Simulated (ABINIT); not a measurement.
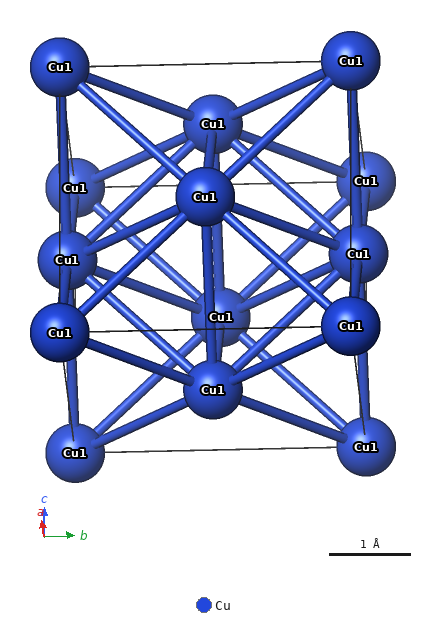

**Figure 1.** The input geometry (ball-and-stick view of the cell 4 times as large as that of the calculation, set on its symmetry axes, seen at an oblique angle; atoms are numbered from 1 in the order of the input). An atom can appear more than once, as a periodic image. Near neighbours in the periodic cell (some may lie outside the picture): Cu has 12 Cu at 2.56 Å.

Run report: Cu, geometry relaxation (part 1 of 2)

System: Cu (Fm-3m, 1 atom in the cell).
Method: Kohn-Sham DFT of a periodic cell, PBE, JTH PAW PBE v2.0, no spin polarisation (ABINIT 10.8.3).

The structure derives from an entry of the Crystallography Open Database.

Input file:
```
# Pseudopotentials
pp_dirpath "./"
pseudos "Cu.GGA_PBE-JTH.xml"

# Structure
acell 3*1.0 Angstrom
rprim
     0.0000000000     1.8075000000     1.8075000000
     1.8075000000     0.0000000000     1.8075000000
     1.8075000000     1.8075000000     0.0000000000
ntypat 1
znucl 29
natom 1
typat 1
xred
     0.0000000000     0.0000000000     0.0000000000
chkprim 0
chksymtnons 0
tolsym 1.0e-6

# Plane-wave basis
ecut 26.0
pawecutdg 48.0
pawxcdev 0

# k points
kptopt 1
ngkpt 13 13 13
nshiftk 1
shiftk 0.0 0.0 0.0

# Exchange and correlation
ixc 11

# Bands and occupations
nband 14
occopt 3
tsmear 0.05 eV

# SCF cycle
nstep 100
tolvrs 1.0e-9

# Output
iomode 3
prtwf 0
prtden 0
prteig 0
prtebands 0
enunit 2

# Relaxation
ionmov 22
ntime 60
tolmxf 0.0002
optcell 2
dilatmx 1.08
ecutsm 0.5
```

Run as:
```bash
abinit run.abi > log 2>&1
```

Log:
```
.Version 10.8.3 of ABINIT
 Symmetries : space group Fm -3 m (#225); Bravais cF (face-center cubic)
================================================================================
 Values of the parameters that define the memory need of the present run
     intxc =       0    ionmov =      22      iscf =      17    lmnmax =      18
     lnmax =       6     mgfft =      24  mpssoang =       3    mqgrid =    3001
     natom =       1  nloc_mem =       2    nspden =       1   nspinor =       1
    nsppol =       1      nsym =      48    n1xccc =       1    ntypat =       1
    occopt =       3   xclevel =       2
       mpw =         648          nfft =       13824          nkpt =          84
 PAW method is used; the additional fine FFT grid is defined by:
   mgfftf=        36    nfftf =     46656
================================================================================
================================================================================

--------------------------------------------------------------------------------
------------- Echo of variables that govern the present computation ------------
--------------------------------------------------------------------------------
 -outvars: echo values of preprocessed input variables --------
            acell      1.8897261259E+00  1.8897261259E+00  1.8897261259E+00 Bohr
              amu      6.35460000E+01
          chkprim           0
      chksymtnons           0
          dilatmx      1.08000000E+00
             ecut      2.60000000E+01 Hartree
           ecutsm      5.00000000E-01 Hartree
           enunit           2
           ionmov          22
                       outvar_i_n : Printing only first  50 k-points.
              ixc          11
                       outvar_i_n : Printing only first  50 k-points.
         kptrlatt       13    0    0      0   13    0      0    0   13
          kptrlen      6.27965122E+01
            natom           1
            nband          14
            ngfft          24      24      24
          ngfftdg          36      36      36
             nkpt          84
            nstep         100
             nsym          48
            ntime          60
           ntypat           1
                       prtocc : prtvol=0, do not print more k-points.
           occopt           3
          optcell           2
        pawecutdg      4.80000000E+01 Hartree
         pawxcdev           0
           prtden           0
        prtebands           0
           prteig           0
            prtwf           0
            rprim      0.0000000000E+00  1.8075000000E+00  1.8075000000E+00
                       1.8075000000E+00  0.0000000000E+00  1.8075000000E+00
                       1.8075000000E+00  1.8075000000E+00  0.0000000000E+00
          spgroup         225
           tolmxf      2.00000000E-04
           tolsym      1.00000000E-06
           tolvrs      1.00000000E-09
           tsmear      1.83746611E-03 Hartree
            typat      1
           useylm           1
                       outvars : Printing only first  50 k-points.
            znucl       29.00000

================================================================================

 chkinp: Checking input parameters for consistency.

================================================================================
== DATASET  1 ==================================================================

--- !DatasetInfo
iteration_state: {dtset: 1, }
dimensions: {natom: 1, nkpt: 84, mband: 14, nsppol: 1, nspinor: 1, nspden: 1, mpw: 648, }
cutoff_energies: {ecut:  26.0, pawecutdg:  48.0, }
electrons: {nelect:   1.90000000E+01, charge:   0.00000000E+00, occopt:   3.00000000E+00, tsmear:   1.83746611E-03, }
meta: {optdriver: 0, ionmov: 22, optcell: 2, iscf: 17, paral_kgb: 0, }
...

 Exchange-correlation functional for the present dataset will be:
  GGA: Perdew-Burke-Ernzerhof functional - ixc=11
  J.P.Perdew, K.Burke, M.Ernzerhof, PRL 77, 3865 (1996)

 Real(R)+Recip(G) space primitive vectors, cartesian coordinates (Bohr,Bohr^-1):
 R(1)=  0.0000000  3.4156800  3.4156800  G(1)= -0.1463837  0.1463837  0.1463837
 R(2)=  3.4156800  0.0000000  3.4156800  G(2)=  0.1463837 -0.1463837  0.1463837
 R(3)=  3.4156800  3.4156800  0.0000000  G(3)=  0.1463837  0.1463837 -0.1463837
 Unit cell volume ucvol=  7.9700586E+01 bohr^3
 Angles (23,13,12)=  6.00000000E+01  6.00000000E+01  6.00000000E+01 degrees

 Coarse grid specifications (used for wave-functions):

 getcut: wavevector=  0.0000  0.0000  0.0000  ngfft=  24  24  24
         ecut(hartree)=     30.326   => boxcut(ratio)=   2.00421

 Fine grid specifications (used for densities):

 getcut: wavevector=  0.0000  0.0000  0.0000  ngfft=  36  36  36
         ecut(hartree)=     55.987   => boxcut(ratio)=   2.21259

 getcut : COMMENT -
  Note that boxcut > 2.2 ; recall that boxcut=Gcut(box)/Gcut(sphere) = 2
  is sufficient for exact treatment of convolution.
  Such a large boxcut is a waste : you could raise ecut
  e.g. ecut=   68.522061 Hartrees makes boxcut=2

--- Pseudopotential description ------------------------------------------------
- pspini: atom type   1  psp file is ./Cu.GGA_PBE-JTH.xml
 Pseudopotential format is: paw10
 basis_size (lnmax)=  6 (lmn_size= 18), orbitals=   0   0   1   1   2   2
 Spheres core radius: rc_sph= 2.00090475
 Shapefunction is SIN type: shapef(r)=[sin(pi*r/rshp)/(pi*r/rshp)]**2
 Radius for shape functions =  1.80603571
 Compensation charge density is not taken into account in XC energy/potential

   7.07019918E+02                                ecore*ucvol(ha*bohr**3)
--------------------------------------------------------------------------------

================================================================================

=== [ionmov=22] Limited-memory Broyden-Fletcher-Goldfarb-Shanno method
================================================================================

--- Iteration: ( 1/60) Internal Cycle: (1/1)
--------------------------------------------------------------------------------

---SELF-CONSISTENT-FIELD CONVERGENCE--------------------------------------------

--- !BeginCycle
iteration_state: {dtset: 1, itime: 1, icycle: 1, }
solver: {iscf: 17, nstep: 100, nline: 4, wfoptalg: 10, }
tolerances: {tolvrs: 1.00E-09, }
...

     iter   Etot(hartree)      deltaE(h)  residm     nres2
 ETOT  1  -194.43776305815    -1.944E+02 5.435E+01 2.639E+01
 ETOT  2  -198.28616872103    -3.848E+00 3.115E-01 2.256E+02
 ETOT  3  -198.04891125329     2.373E-01 6.232E-02 4.735E+01
 ETOT  4  -197.96954078477     7.937E-02 8.221E-02 2.196E+00
 ETOT  5  -197.96566282087     3.878E-03 6.191E-02 7.237E-01
 ETOT  6  -197.96504920114     6.136E-04 1.435E-03 5.002E-01
 ETOT  7  -197.96382780279     1.221E-03 2.845E-03 3.142E-03
 ETOT  8  -197.96383496937    -7.167E-06 8.350E-04 2.618E-03
 ETOT  9  -197.96383561067    -6.413E-07 2.346E-04 2.927E-03
 ETOT 10  -197.96383502419     5.865E-07 1.919E-04 1.065E-03
 ETOT 11  -197.96383428316     7.410E-07 8.178E-05 2.376E-04
 ETOT 12  -197.96383431663    -3.347E-08 5.813E-05 2.881E-04
 ETOT 13  -197.96383430775     8.879E-09 2.895E-05 2.853E-04
 ETOT 14  -197.96383429695     1.080E-08 1.847E-05 2.755E-04
 ETOT 15  -197.96383429520     1.750E-09 9.875E-06 2.737E-04
 ETOT 16  -197.96383458667    -2.915E-07 6.581E-06 1.967E-04
 ETOT 17  -197.96383456461     2.206E-08 3.515E-06 1.206E-04
 ETOT 18  -197.96383461698    -5.238E-08 1.975E-06 2.610E-05
 ETOT 19  -197.96383458220     3.478E-08 9.901E-07 2.043E-08
 ETOT 20  -197.96383458296    -7.646E-10 6.654E-07 4.684E-08
 ETOT 21  -197.96383458295     1.464E-11 3.461E-07 4.162E-09
 ETOT 22  -197.96383458295     1.137E-13 2.198E-07 3.615E-10

 At SCF step   22       nres2   =  3.62E-10 < tolvrs=  1.00E-09 =>converged.

 Cartesian components of stress tensor (hartree/bohr^3)
  sigma(1 1)= -5.48304927E-05  sigma(3 2)=  0.00000000E+00
  sigma(2 2)= -5.48304927E-05  sigma(3 1)=  0.00000000E+00
  sigma(3 3)= -5.48304927E-05  sigma(2 1)=  0.00000000E+00

--- !ResultsGS
iteration_state: {dtset: 1, itime: 1, icycle: 1, }
comment   : Summary of ground state results
lattice_vectors:
- [  0.0000000,   3.4156800,   3.4156800, ]
- [  3.4156800,   0.0000000,   3.4156800, ]
- [  3.4156800,   3.4156800,   0.0000000, ]
lattice_lengths: [   4.83050,    4.83050,    4.83050, ]
lattice_angles: [ 60.000,  60.000,  60.000, ] # degrees, (23, 13, 12)
lattice_volume:   7.9700586E+01
convergence: {deltae:  1.137E-13, res2:  3.615E-10, residm:  2.198E-07, diffor: null, }
etotal    :  -1.97963835E+02
entropy   :   0.00000000E+00
fermie    :   2.67244504E-01
cartesian_stress_tensor: # hartree/bohr^3
- [ -5.48304927E-05,   0.00000000E+00,   0.00000000E+00, ]
- [  0.00000000E+00,  -5.48304927E-05,   0.00000000E+00, ]
- [  0.00000000E+00,   0.00000000E+00,  -5.48304927E-05, ]
pressure_GPa:   1.6132E+00
xred      :
- [  0.0000E+00,   0.0000E+00,   0.0000E+00, Cu]
cartesian_forces: # hartree/bohr
- [ -0.00000000E+00,  -0.00000000E+00,  -0.00000000E+00, ]
force_length_stats: {min:   0.00000000E+00, max:   0.00000000E+00, mean:   0.00000000E+00, }
...

 Integrated electronic density in atomic spheres:
 ------------------------------------------------
 Atom  Sphere_radius  Integrated_density
    1        2.00090         17.35025989

---OUTPUT-----------------------------------------------------------------------

 Cartesian coordinates (xcart) [bohr]
  0.00000000000000E+00  0.00000000000000E+00  0.00000000000000E+00
 Reduced coordinates (xred)
  0.00000000000000E+00  0.00000000000000E+00  0.00000000000000E+00
 Cartesian forces (fcart) [Ha/bohr]; max,rms= 0.00000E+00 0.00000E+00 (free atoms)
 -0.00000000000000E+00 -0.00000000000000E+00 -0.00000000000000E+00
 Gradient of E wrt nuclear positions in reduced coordinates (gred)
  0.00000000000000E+00  0.00000000000000E+00  0.00000000000000E+00
 Scale of Primitive Cell (acell) [bohr]
  1.88972612590778E+00  1.88972612590778E+00  1.88972612590778E+00
 Real space primitive translations (rprimd) [bohr]
  0.00000000000000E+00  3.41567997257832E+00  3.41567997257832E+00
  3.41567997257832E+00  0.00000000000000E+00  3.41567997257832E+00
  3.41567997257832E+00  3.41567997257832E+00  0.00000000000000E+00
 Unitary Cell Volume (ucvol) [Bohr^3]=  7.97005861836536E+01
 Angles (23,13,12)= [degrees]
  6.00000000000000E+01  6.00000000000000E+01  6.00000000000000E+01
 Lengths [Bohr]
  4.83050094194642E+00  4.83050094194642E+00  4.83050094194642E+00
 Stress tensor in cartesian coordinates (strten) [Ha/bohr^3]
 -5.48304926790005E-05  0.00000000000000E+00  0.00000000000000E+00
  0.00000000000000E+00 -5.48304926790144E-05  0.00000000000000E+00
  0.00000000000000E+00  0.00000000000000E+00 -5.48304926790283E-05
 Total energy (etotal) [Ha]= -1.97963834582950E+02

--- Iteration: ( 2/60) Internal Cycle: (1/1)
--------------------------------------------------------------------------------

---SELF-CONSISTENT-FIELD CONVERGENCE--------------------------------------------

--- !BeginCycle
iteration_state: {dtset: 1, itime: 2, icycle: 1, }
solver: {iscf: 17, nstep: 100, nline: 4, wfoptalg: 10, }
tolerances: {tolvrs: 1.00E-09, }
...
```
